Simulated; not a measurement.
# Geometry relaxation, with input and output: Rh (part 3 of 3)

Continued. System: Rh (slab, 16 atoms in the cell). Method: DFT PBE+D3(BJ), scalar-relativistic, plane waves, PAW, no spin polarisation; cutoff 420 eV, 4×4×1 k-mesh, Gaussian smearing of 0.1 eV. The structure derives from an entry of the Crystallography Open Database. The input holds or restrains some coordinates. It belongs to a series of runs on one base structure; here: clean slab, lower planes held.

Geometry of the input (Å; fractional positions):
```
5.3648  0.0000  0.0000
0.0000  5.3648  0.0000
0.0000  0.0000  21.6902
Rh 0.2500  0.2500  0.3688
Rh 0.2500  0.7500  0.3688
Rh 0.7500  0.2500  0.3688
Rh 0.7500  0.7500  0.3688
Rh 0.5000  0.5000  0.4563
Rh 0.5000  0.0000  0.4563
Rh 0.0000  0.5000  0.4563
Rh 0.0000  0.0000  0.4563
Rh 0.7500  0.7500  0.5437
Rh 0.7500  0.2500  0.5437
Rh 0.2500  0.7500  0.5437
Rh 0.2500  0.2500  0.5437
Rh 0.0000  0.0000  0.6312
Rh 0.0000  0.5000  0.6312
Rh 0.5000  0.0000  0.6312
Rh 0.5000  0.5000  0.6312
```

## Output, continued
```
  k-point 5: bands = ["-74.2909", "-74.2909", "-74.2909", "-74.2909", "-74.2233", "-74.2233", "-74.2233", "-74.2233", "-73.5922", "-73.5922", "-73.5922", "-73.5922", "-73.5523", "-73.5523", "-73.5523", "-73.5523", "-42.3227", "-42.3227", "-42.3227", "-42.3227", "-42.2504", "-42.2504", "-42.2504", "-42.2504", "-42.2437", "-42.2437", "-42.2437", "-42.2437", "-42.1233", "-42.1233", "-42.1233", "-42.1233", "-42.0680", "-42.0680", "-42.0680", "-42.0680", "-41.9985", "-41.9985", "-41.9985", "-41.9985",
      "-41.5373", "-41.5373", "-41.5373", "-41.5373", "-41.5372", "-41.5372", "-41.5372", "-41.5372", "-41.5008", "-41.5008", "-41.5008", "-41.5008", "-41.5004", "-41.5004", "-41.5004", "-41.5004", "-41.3454", "-41.3454", "-41.3454", "-41.3454", "-41.3034", "-41.3034", "-41.3034", "-41.3034", "-0.5212", "-0.5212", "-0.5212", "-0.5212", "-0.0228", "-0.0228", "-0.0228", "-0.0228", "0.1859", "0.1859", "0.1859", "0.1859", "0.4414", "0.4414", "0.4414", "0.4414",
      "0.5346", "0.5346", "0.5346", "0.5346", "0.7362", "0.7362", "0.7362", "0.7362", "0.8703", "0.8703", "0.8703", "0.8703", "1.2115", "1.2115", "1.2115", "1.2115", "1.5488", "1.5488", "1.5488", "1.5488", "1.8367", "1.8367", "1.8367", "1.8367", "2.6839", "2.6839", "2.6839", "2.6839", "2.7309", "2.7309", "2.7309", "2.7309", "2.7313", "2.7313", "2.7313", "2.7313", "3.2531", "3.2531", "3.2531", "3.2531",
      "3.2674", "3.2674", "3.2674", "3.2674", "3.2888", "3.2888", "3.2888", "3.2888", "3.5995", "3.5995", "3.5995", "3.5995", "3.6338", "3.6338", "3.6338", "3.6338", "4.2378", "4.2378", "4.2378", "4.2378", "4.4108", "4.4108", "4.4108", "4.4108", "5.2312", "5.2312", "5.2312", "5.2312", "5.7515", "5.7515", "5.7515", "5.7515", "7.6803", "7.6803", "7.6803", "7.6803", "9.8132", "9.8132", "9.8132", "9.8132",
      "11.4384", "11.4384", "11.4384", "11.4384"]
--- Relaxed structure (4 steps of the walk, 4 accepted, 0 SCFs on fresh bases) ---
  F+E_penalty+E_count = -102444.70994047 eV   max|allowed force component| = 1.077e-2 eV/Å
  atoms:
    - { symbol: Rh, position: [0.25, 0.25, 0.3688297481] }
    - { symbol: Rh, position: [0.25, 0.75, 0.3688297481] }
    - { symbol: Rh, position: [0.75, 0.25, 0.3688297481] }
    - { symbol: Rh, position: [0.75, 0.75, 0.3688297481] }
    - { symbol: Rh, position: [0.5, 0.5, 0.45627658270000004] }
    - { symbol: Rh, position: [0.5, 0.0, 0.45627658270000004] }
    - { symbol: Rh, position: [0.0, 0.5, 0.45627658270000004] }
    - { symbol: Rh, position: [0.0, 0.0, 0.45627658270000004] }
    - { symbol: Rh, position: [0.75, 0.75, 0.5445471930926788] }
    - { symbol: Rh, position: [0.75, 0.25, 0.5445471930926788] }
    - { symbol: Rh, position: [0.25, 0.75, 0.5445471930926788] }
    - { symbol: Rh, position: [0.25, 0.25, 0.5445471930926788] }
    - { symbol: Rh, position: [-3.5058021022176182e-37, 0.0, 0.6299138128879633] }
    - { symbol: Rh, position: [-3.5058021022176182e-37, 0.5, 0.6299138128879633] }
    - { symbol: Rh, position: [0.5, 0.0, 0.6299138128879633] }
    - { symbol: Rh, position: [0.5, 0.5, 0.6299138128879633] }
```

## Trajectory as extended XYZ (Å, eV, eV/Å), 4 frames, from step=1 to step=4
```
16
Lattice="5.3648 0.0000 0.0000 0.0000 5.3648 0.0000 0.0000 0.0000 21.6902" Properties=species:S:1:pos:R:3:forces:R:3 step=1 energy=-102444.67770
Rh    1.3412    1.3412    8.0000    0.0000   0.0000   0.3246
Rh    1.3412    4.0236    8.0000    0.0000   0.0000   0.3246
Rh    4.0236    1.3412    8.0000    0.0000   0.0000   0.3246
Rh    4.0236    4.0236    8.0000    0.0000   0.0000   0.3246
Rh    2.6824    2.6824    9.8967    0.0000   0.0000  -0.3963
Rh    2.6824    0.0000    9.8967    0.0000   0.0000  -0.3963
Rh    0.0000    2.6824    9.8967    0.0000   0.0000  -0.3963
Rh    0.0000    0.0000    9.8967    0.0000   0.0000  -0.3963
Rh    4.0236    4.0236   11.7935    0.0000   0.0000   0.3963
Rh    4.0236    1.3412   11.7935    0.0000   0.0000   0.3963
Rh    1.3412    4.0236   11.7935    0.0000   0.0000   0.3963
Rh    1.3412    1.3412   11.7935    0.0000   0.0000   0.3963
Rh    0.0000    0.0000   13.6902    0.0000   0.0000  -0.3246
Rh    0.0000    2.6824   13.6902    0.0000   0.0000  -0.3246
Rh    2.6824    0.0000   13.6902    0.0000   0.0000  -0.3246
Rh    2.6824    2.6824   13.6902    0.0000   0.0000  -0.3246
16
Lattice="5.3648 0.0000 0.0000 0.0000 5.3648 0.0000 0.0000 0.0000 21.6902" Properties=species:S:1:pos:R:3:forces:R:3 step=2 energy=-102444.70560
Rh    1.3412    1.3412    8.0000    0.0000   0.0000   0.3388
Rh    1.3412    4.0236    8.0000    0.0000   0.0000   0.3388
Rh    4.0236    1.3412    8.0000    0.0000   0.0000   0.3388
Rh    4.0236    4.0236    8.0000    0.0000   0.0000   0.3388
Rh    2.6824    2.6824    9.8967    0.0000   0.0000  -0.3773
Rh    2.6824    0.0000    9.8967    0.0000   0.0000  -0.3773
Rh    0.0000    2.6824    9.8967    0.0000   0.0000  -0.3773
Rh    0.0000    0.0000    9.8967    0.0000   0.0000  -0.3773
Rh    4.0236    4.0236   11.8077    0.0000   0.0000  -0.0970
Rh    4.0236    1.3412   11.8077    0.0000   0.0000  -0.0970
Rh    1.3412    4.0236   11.8077    0.0000   0.0000  -0.0970
Rh    1.3412    1.3412   11.8077    0.0000   0.0000  -0.0970
Rh    0.0000    0.0000   13.6438    0.0000   0.0000   0.1356
Rh    0.0000    2.6824   13.6438    0.0000   0.0000   0.1356
Rh    2.6824    0.0000   13.6438    0.0000   0.0000   0.1356
Rh    2.6824    2.6824   13.6438    0.0000   0.0000   0.1356
16
Lattice="5.3648 0.0000 0.0000 0.0000 5.3648 0.0000 0.0000 0.0000 21.6902" Properties=species:S:1:pos:R:3:forces:R:3 step=3 energy=-102444.70994
Rh    1.3412    1.3412    8.0000    0.0000   0.0000   0.3447
Rh    1.3412    4.0236    8.0000    0.0000   0.0000   0.3447
Rh    4.0236    1.3412    8.0000    0.0000   0.0000   0.3447
Rh    4.0236    4.0236    8.0000    0.0000   0.0000   0.3447
Rh    2.6824    2.6824    9.8967    0.0000   0.0000  -0.3329
Rh    2.6824    0.0000    9.8967    0.0000   0.0000  -0.3329
Rh    0.0000    2.6824    9.8967    0.0000   0.0000  -0.3329
Rh    0.0000    0.0000    9.8967    0.0000   0.0000  -0.3329
Rh    4.0236    4.0236   11.8114    0.0000   0.0000  -0.0108
Rh    4.0236    1.3412   11.8114    0.0000   0.0000  -0.0108
Rh    1.3412    4.0236   11.8114    0.0000   0.0000  -0.0108
Rh    1.3412    1.3412   11.8114    0.0000   0.0000  -0.0108
Rh    0.0000    0.0000   13.6630    0.0000   0.0000  -0.0009
Rh    0.0000    2.6824   13.6630    0.0000   0.0000  -0.0009
Rh    2.6824    0.0000   13.6630    0.0000   0.0000  -0.0009
Rh    2.6824    2.6824   13.6630    0.0000   0.0000  -0.0009
16
Lattice="5.3648 0.0000 0.0000 0.0000 5.3648 0.0000 0.0000 0.0000 21.6902" Properties=species:S:1:pos:R:3:forces:R:3 step=4 energy=-102444.70994
Rh    1.3412    1.3412    8.0000    0.0000   0.0000   0.3447
Rh    1.3412    4.0236    8.0000    0.0000   0.0000   0.3447
Rh    4.0236    1.3412    8.0000    0.0000   0.0000   0.3447
Rh    4.0236    4.0236    8.0000    0.0000   0.0000   0.3447
Rh    2.6824    2.6824    9.8967    0.0000   0.0000  -0.3329
Rh    2.6824    0.0000    9.8967    0.0000   0.0000  -0.3329
Rh    0.0000    2.6824    9.8967    0.0000   0.0000  -0.3329
Rh    0.0000    0.0000    9.8967    0.0000   0.0000  -0.3329
Rh    4.0236    4.0236   11.8114    0.0000   0.0000  -0.0108
Rh    4.0236    1.3412   11.8114    0.0000   0.0000  -0.0108
Rh    1.3412    4.0236   11.8114    0.0000   0.0000  -0.0108
Rh    1.3412    1.3412   11.8114    0.0000   0.0000  -0.0108
Rh    0.0000    0.0000   13.6630    0.0000   0.0000  -0.0010
Rh    0.0000    2.6824   13.6630    0.0000   0.0000  -0.0010
Rh    2.6824    0.0000   13.6630    0.0000   0.0000  -0.0010
Rh    2.6824    2.6824   13.6630    0.0000   0.0000  -0.0010
```

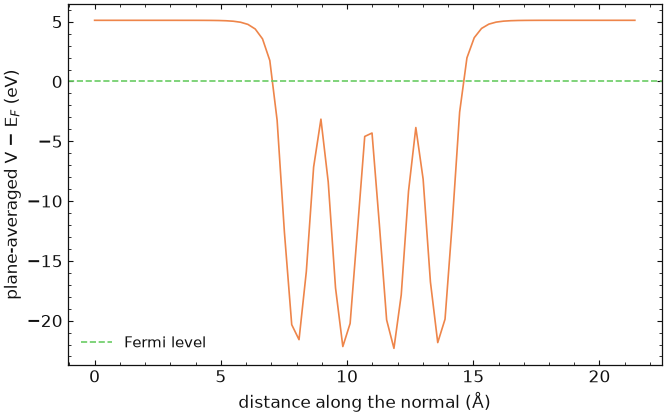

Figure 1. Plane average of the electrostatic potential energy of an electron across the cell, from the Fermi level. The vacuum level lies 5.12 eV above the Fermi level.

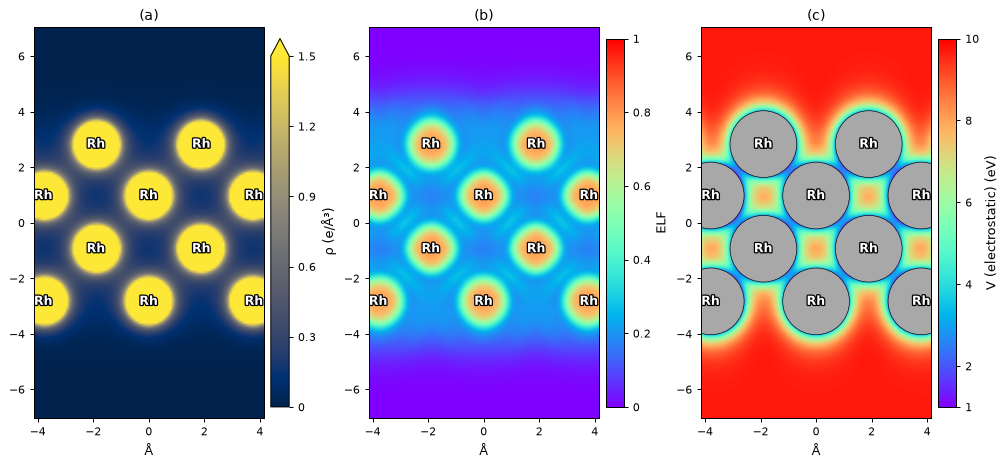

Figure 2. (a) valence pseudo-density; (b) electron localisation function; (c) electrostatic potential (local pseudopotential plus Hartree) felt by an electron on the (110) plane of the calculation cell, a cut from vacuum to vacuum. Grey discs, where drawn, cover atomic cores. Atoms in the plane: Rh. Rh–Rh (2.65 Å): ρ at the midpoint is about 0.4 e/Å³; the ELF is about 0.25 at the midpoint; no localised pair between them. Rh–Rh (2.68 Å): ρ is about 0.38 e/Å³ halfway; the ELF is about 0.25 at the midpoint; no shared electron pair. The density dies away to nearly zero in the vacuum. The strong features right at Rh lie inside the PAW spheres (semicore, d or f shells) and say nothing about bonding. The plotted fields are those of the smooth pseudo-waves, so they aren't physical inside the PAW spheres.

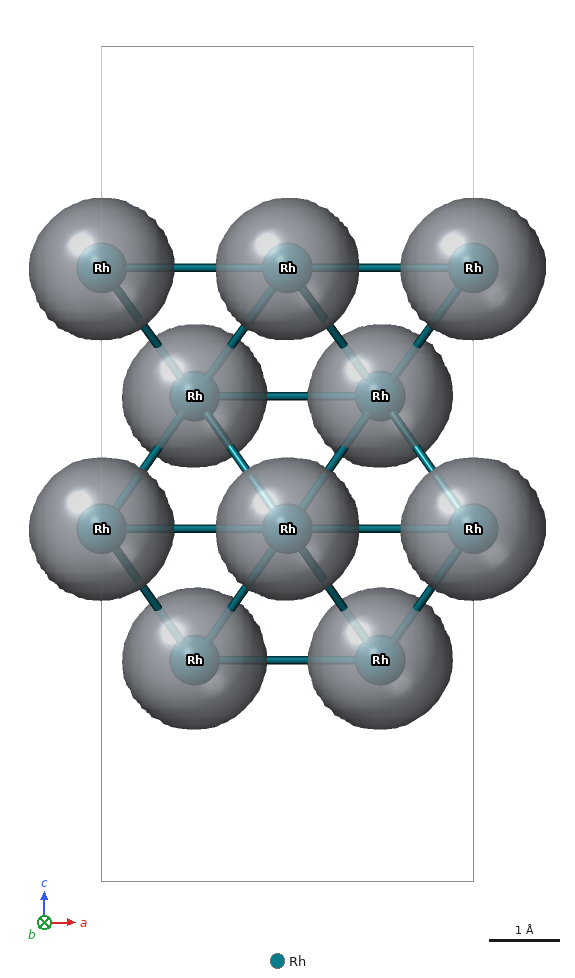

Figure 3. Isosurface of the valence charge density (pseudo) at 0.6 e/Å³ (grey), seen along the b axis. Sticks mark near contacts. At this value the density breaks into separate islands; it holds about 80 % of the electrons treated as valence (semicore included). It is pinched off along the Rh–Rh (2.65 Å) and Rh–Rh (2.70 Å) contacts. On the grid the lowest density along these lines, outside the cores, is 0.4 e/Å³ (Rh–Rh, 2.65 Å) and 0.37 e/Å³ (Rh–Rh, 2.70 Å).

## Key numbers

```tsv
quantity	value
outcome	converged under the restraints of the input
electrons treated	272
free energy	−102444.7099 eV
work function, top face	5.12 eV
work function, bottom face	5.12 eV
Fermi energy	4.586 eV
gap on the k-point mesh	none (metallic)
final volume	624.27 Å³
work function (upper face)	5.12 eV
largest force (length of the vector) at the end, held atoms and coordinates included	0.345 eV/Å
wall time	44 s (CPU time 2.9 min)
peak memory	2 GiB
```

## Notes

The program warns: the exchange-correlation potential is rough where the density is thin.
